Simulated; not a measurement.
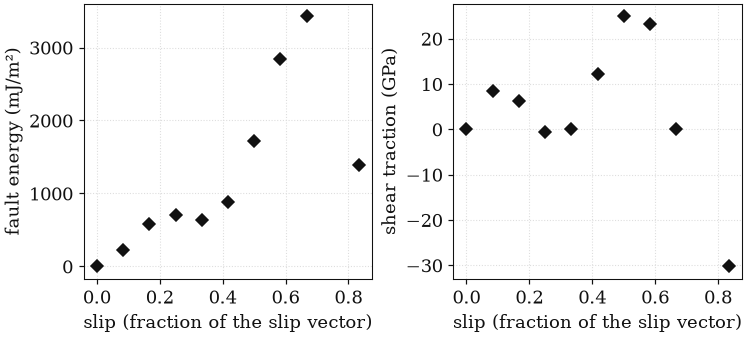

Plotted: fault energy and shear traction against slip for Ti₅Al₂C₃, space group R-3m (No. 166).

Starting cell:
```
CELL_PARAMETERS angstrom
-3.04559 0.00000 0.00000
-1.52279 -2.63756 0.00000
1.52279 0.87919 16.07240
ATOMIC_POSITIONS crystal
Ti 0.50000 0.50000 0.21720
Ti 0.78462 0.78462 0.07107
Ti 0.69021 0.69021 0.78784
Ti 0.30979 0.30979 0.64656
Ti 0.21538 0.21538 0.36333
Al 0.59609 0.59609 0.50546
Al 0.40391 0.40391 0.92894
C 0.85989 0.85989 0.29688
C 0.14011 0.14011 0.13752
C 0.00000 0.00000 0.71720
```

How it was computed, with an electronic-structure code: rigid slide of a crystal across a plane by tilting cell vector c, one fault a cell, unrelaxed, by plane-wave density functional theory with PAW datasets, free energies less that of the undisturbed cell; scalar-relativistic. Level: PBEsol, no spin polarisation.

wave cutoff 420 eV; k mesh 15×15×3; occupations Gaussian; smearing width 0.15 eV; k shift (0, 0, 0) (mesh steps); start relaxed; height of the cut 0 (fraction of cell vector c); slip vector (1, 1) (multiples of cell vectors a and b).

**How high is the barrier to slip, and is there a metastable fault?**

The highest fault energy among the points, a lower bound to the barrier to rigid slip along this vector, is 3430 mJ/m² at slip 0.667; a local minimum of 638 mJ/m² at slip 0.333 lies on this line, which needn't make it a metastable fault.

**Read off the course of the shear traction.**

It goes from 0.00 GPa at slip 0.0000 to −30.24 GPa at 0.8333, not monotonically, with a high of 24.91 GPa at 0.5000.

The computed values:

| slip (fraction of the slip vector) | fault energy (mJ/m²) | shear traction (GPa) |
| --- | --- | --- |
| 0.0000 | 0.0 | 0.00 |
| 0.0833 | 222.1 | 8.38 |
| 0.1667 | 582.5 | 6.28 |
| 0.2500 | 702.3 | −0.49 |
| 0.3333 | 638.1 | 0.00 |
| 0.4167 | 878.3 | 12.11 |
| 0.5000 | 1716.0 | 24.91 |
| 0.5833 | 2849.4 | 23.13 |
| 0.6667 | 3426.7 | −0.01 |
| 0.8333 | 1391.7 | −30.24 |

Cost: 10 of the runs behind this (PBEsol single point; inputs of 10 atoms) needed 37 to 72 s of wall time each (median 52 s), on 2 threads of Arm Neoverse V2. Launch command: `dft run input.yaml --threads 2 --pin off --max-ram 5120MiB --backend cpu --events-out ev --progress --plain --runs-dir out`. The hosts were shared, so the times are rough. The program was a development build.
